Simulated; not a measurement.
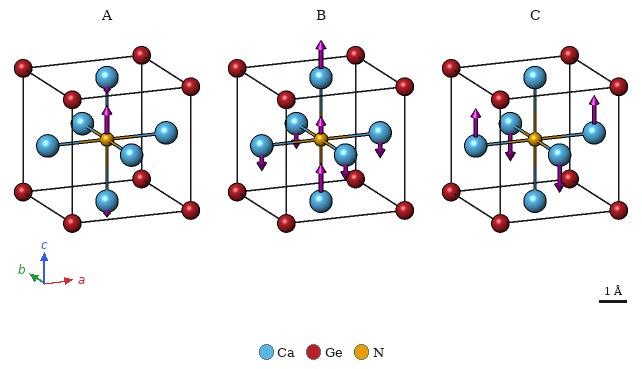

Modes of crystalline Ca₃GeN, space group Pm-3m (No. 221), at the zone centre (one member of each degenerate set). Displacements are drawn as purple arrows; their common scale and sign are arbitrary. A ball-and-stick model of the cell of the calculation, seen slightly off an axis. Only the shorter bonds are drawn.

Method: DFT PBE, scalar-relativistic, plane waves, PAW.

The frequencies depend somewhat on the k-mesh and the smearing.

Which are infrared-active and which Raman-active?

Answer. A is T₁u, infrared-active by symmetry (327 cm⁻¹). B is T₁u, infrared-active by symmetry (251 cm⁻¹). C is T₂u, silent by symmetry (neither infrared- nor Raman-active) (133 cm⁻¹). The crystal has a centre of inversion, so no mode is both. In a metal the free carriers screen the infrared response.

The PBE phonon run behind this needed 6.8 min on one thread of AMD EPYC 9R45 (Zen 5), with a peak memory of 1.4 GiB. The host was shared, so the time is rough. The program was a development build.
